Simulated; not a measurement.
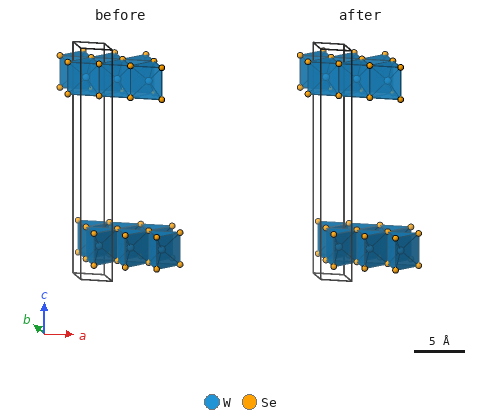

The structure of a crystal of WSe2 (set up in P-3m1) before (left) and after (right) a relaxation, at one scale.

Style: polyhedral. Shown: the cell of the calculation, repeated 3 × 2 × 1 with one cell outlined, slightly off an axis.

Computed with DFT PBEsol, scalar-relativistic, plane waves, PAW. (plane-wave cutoff 420 eV; k-point mesh 12 × 12 × 2; occupations gaussian; smearing width 0.02 eV; no spin polarisation; cell and atoms relaxed; force threshold 0.005 eV/Å; at most 80 steps)

Describe what moved and what it gained.

The energy falls by 7.0 meV per atom in 3 accepted moves (5 points after the start). The largest force component goes from 0.13 to 0.005 eV/Å. The pressure goes from −1.52 to 0.02 GPa. The line search rejected the trial step at point 1 of the run, counted from 0. At 1 point the geometry stayed and the basis and grid were re-selected for the new cell (energy shift of 0.1 meV per atom at most each time). The largest moves relative to the cell, 0.11 Å, are those of Se atoms. Largest moves by element: Se 0.11 Å, W 0.09 Å. The volume changes by −3.2 %, with a = b 3.318 → 3.271 Å (−1.4 %), c 24.069 → 23.983 Å (−0.4 %). Near-neighbour distances that change, for instance: Se–W 2.536 → 2.522 Å. The space group stays P-3m1 (No. 164). The run took 2.6 min on 1 thread of Arm Neoverse V2, with other jobs on the host, peak memory 0.66 GiB.
